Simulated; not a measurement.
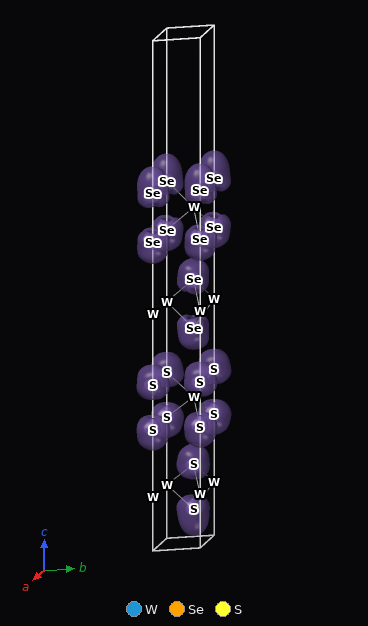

Figure. WSeS. Isosurface of the ELF at 0.7 (purple), seen slightly off an axis. Only the valence region is drawn (cores and ρ < 0.01 e/Å³ removed). Sticks mark near contacts.

Space group P3m1; a cell that goes back to a database of computed crystals (as listed there, or changed since), not necessarily the ambient phase; started from the database structure prototype, which need not be the ambient phase.

Computed with DFT, r2SCAN+rVV10, plane waves, PAW.

In a PAW calculation such maps are meaningful between the atoms, not at the nuclei.

```
CELL_PARAMETERS angstrom
3.23188 0.00000 0.00000
-1.61594 2.79889 0.00000
0.00000 0.00000 35.16828
ATOMIC_POSITIONS crystal
W 0.00000 0.00000 0.10504
W 0.00000 0.00000 0.46374
W 0.33333 0.66667 0.28141
W 0.33333 0.66667 0.65273
Se 0.00000 0.00000 0.70076
Se 0.33333 0.66667 0.41568
Se 0.33333 0.66667 0.51181
Se 0.00000 0.00000 0.60465
S 0.00000 0.00000 0.32527
S 0.33333 0.66667 0.06120
S 0.33333 0.66667 0.14889
S 0.00000 0.00000 0.23756
```

Question: What do the ELF domains correspond to?

Answer: The ELF exceeds this value in four regions wrapped around S (the valence shell of each) and four regions wrapped around Se (the valence shell of each), counted in one cell of 12 atoms. Regions shared between cells count once. Profiles from the grid: W–S (2.42 Å): the ELF peaks at about 0.85 in the valence shell of S, 0.8 Å from its nucleus, and is about 0.50 at the midpoint. W–Se (2.52 Å): the ELF is about 0.55 at the midpoint.

Question: Metal or insulator at this level of theory?

Answer: It is gapped, with a Kohn–Sham gap of 0.91 eV at the computed k-points, an upper bound to the gap of this method.

Run time: the r2SCAN+rVV10 single point behind this (12 atoms in its input) took 79 s of wall time on 4 threads of Arm Neoverse V2, with a peak memory of 2.1 GiB. Launch command: `dft run input.yaml --threads 4 --pin off --max-ram 4608MiB --backend cpu --events-out ev --progress --plain --runs-dir out`. The host was shared, so the time is rough. The program was a development build.
